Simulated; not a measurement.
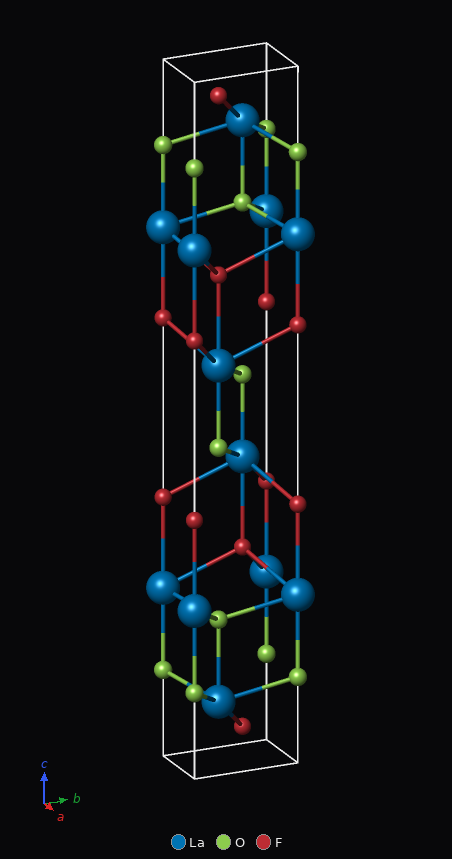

Structure drawing (ball-and-stick), viewed slightly off an axis. Lines trace the edges of the conventional unit cell.

LaOF, space group R-3m (No. 166), a = 4.065 Å, b = 4.065 Å, c = 20.373 Å, α = 90.00°, β = 90.00°, γ = 120.00°. It goes back to a structure as deposited in the Crystallography Open Database. Earlier steps of the study may have refined or changed the cell and positions. A calculation with the program used it as input.

This one geometry was computed with an electronic-structure code (DFT, plane waves, PAW) at five levels of theory: PBE with spin-orbit coupling, PBEsol, HSE06, LDA and r2SCAN.

### Which level gives the highest pressure at this volume, and what does that say about its equilibrium volume?

Highest: PBE with spin-orbit coupling (0.0 GPa), which points to the largest equilibrium volume. Lowest, with the smallest volume: LDA (-8.1 GPa). Levels within 0.5 GPa of each other can't be told apart.

### How does the band gap change with the level of theory?

LDA: a gap of 4.18 eV on the k-mesh; PBEsol: a gap of 4.24 eV on the k-mesh; PBE with spin-orbit coupling: a gap of 4.31 eV on the k-mesh; r2SCAN: a gap of 4.74 eV on the k-mesh; HSE06: a gap of 5.85 eV on the k-mesh.

### Collect the results in a table.

| level | cutoff (eV) | k-mesh of the run's cell | gap (eV) | pressure (GPa) |
| --- | --- | --- | --- | --- |
| PBE with spin-orbit coupling | 420 | 8×8×8 | 4.31 | 0.0 |
| PBEsol | 420 | 8×8×8 | 4.24 | -4.6 |
| HSE06 | 420 | 6×6×6 | 5.85 | -2.2 |
| LDA | 420 | 8×8×8 | 4.18 | -8.1 |
| r2SCAN | 500 | 8×8×8 | 4.74 | -1.6 |

Gaps are taken on the k-mesh, the band path or extra points of each run.

Wall time of the runs with 6 atoms in the input: LDA single point, 3.5 s; PBEsol single point, 3.5 s; r2SCAN single point, 11 s; PBE single point with spin-orbit coupling, 41 s; HSE06 single point, 99 s. They ran on 4 threads of Arm Neoverse V2. Launch command: `dft run input.yaml --threads 4 --pin off --max-ram 8192MiB --backend cpu --events-out ev --progress --plain --runs-dir out`. The times give a sense of scale, and aren't a controlled comparison. The hosts were shared with other jobs. The program was a development build.
